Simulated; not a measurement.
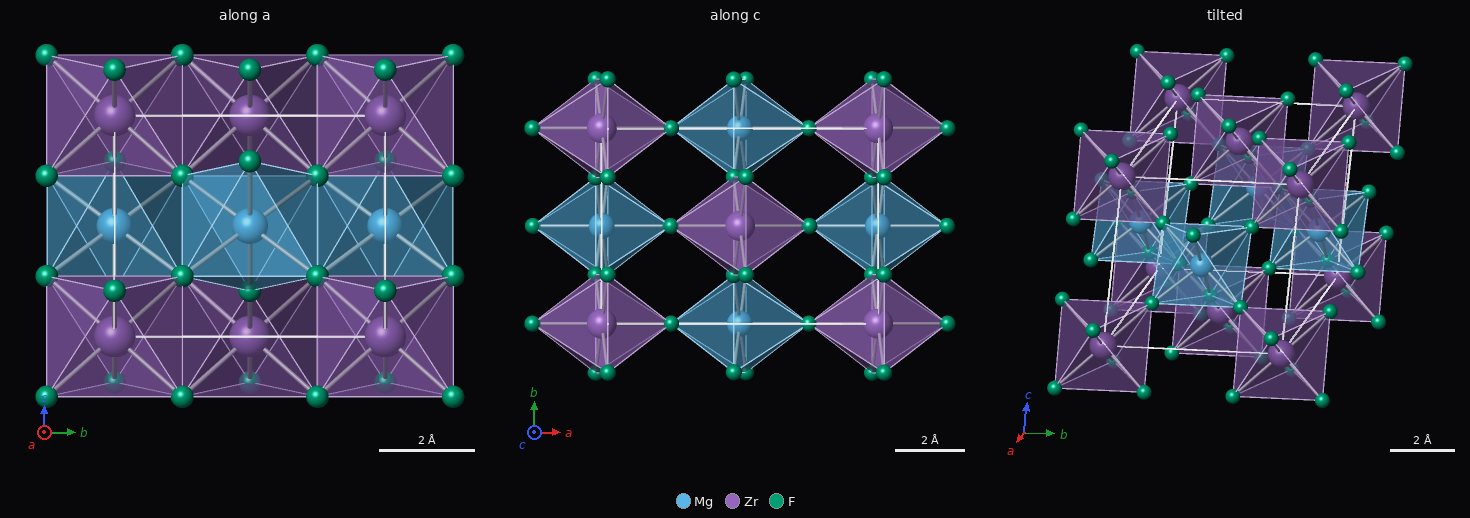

Crystal structure, polyhedral style, seen along the a axis, along the c axis and slightly off an axis. Atoms at the boundary of the conventional unit cell (the box) are drawn once for each face, edge or corner they touch. Some neighbours outside the box are added.

The composition is MgZrF6.

How many neighbours does F have, and of what kind?

Each F has one Mg and one Zr (about 2.0 Å to Mg, 2.0 Å to Zr).

What is Zr bonded to?

Six F in an octahedral arrangement at about 2.0 Å.

What extended units do the bonds make?

The bonds build a three-dimensional framework.

Origin of the cell: a structure listed in the Materials Project. The cell was then strained or its atoms displaced on purpose. It was run through an electronic-structure code as a DFT input.

The PBE single point behind this (8 atoms in its input) needed 19 s of wall time on 2 threads of Arm Neoverse N1, with a peak memory of 0.56 GiB. The host was shared with other jobs. The program was a development build.
